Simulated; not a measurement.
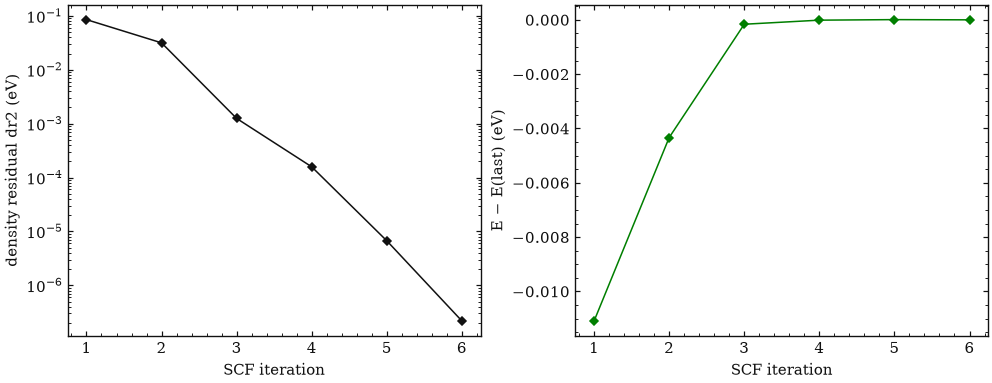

The plot shows the SCF iterations of a calculation: density residual dr2, Harris–Foulkes energy less its last value. The starting density is a sum of atomic densities corrected by a trained network.

Program: an electronic-structure code.

```
crystal:
  lattice:
    - [3.2168473941, -3.2168473941, 0.0]
    - [-3.2168473941, -3.2168473941, 0.0]
    - [0.0, 0.0, -7.8730199178]
  atoms:
    - { symbol: Si, position: [-0.0543619803, 0.4827569775, 0.1611373121] }
    - { symbol: Si, position: [0.4870175305, 0.4584760991, 0.6286574343] }
    - { symbol: Si, position: [0.531281039, 0.9839903073, 0.170165352] }
    - { symbol: Si, position: [-0.0018758782, 1.0752773501, 0.6774196899] }
    - { symbol: Si, position: [-0.0013314695, 0.5562168043, 0.8640923249] }
    - { symbol: Si, position: [0.4328254551, 0.4700496571, 0.2794003347] }
    - { symbol: Si, position: [0.5379205164, 0.9872157311, 0.8354388854] }
    - { symbol: Si, position: [-0.0309247624, 1.0121172748, 0.3715024399] }
    - { symbol: Mo, position: [0.1344397429, -0.0808627936, 0.0389484743] }
    - { symbol: Mo, position: [0.459971702, 0.0518035636, 0.4962900423] }
    - { symbol: Mo, position: [0.4996433056, 0.5038728834, -0.0090965499] }
    - { symbol: Mo, position: [0.0053947989, 0.4990861451, 0.4860442601] }
basis:
  ecutwfc: 420
kpoints:
  mp_grid: { grid: [10, 10, 6] }
hamiltonian:
  xc: pbe
scf:
  occupations: { method: gaussian, width: 0.15 }
output:
  forces: true
  stress: true
  eigenvalues: true
```

Command:
```bash
dft run input.yaml --threads 2 --pin off --max-ram 5120MiB --backend cpu --events-out ev --progress --plain --runs-dir out
```

Q: How did this run end?

A: It was still iterating, at step 6, when the time limit ended it. The residual is still falling at the last step (down to 2.2 × 10⁻⁷).

Q: What is the residual at the start and at the end?

A: It starts near 0.09 and ends near 2 × 10⁻⁷ eV.

Cost: the PBE single point behind this (12 atoms in its input) was stopped at its time limit after 1.8 min of wall time on 2 threads of Arm Neoverse V1, with a peak memory of 1.8 GiB. The host was shared, and the program was a development build.
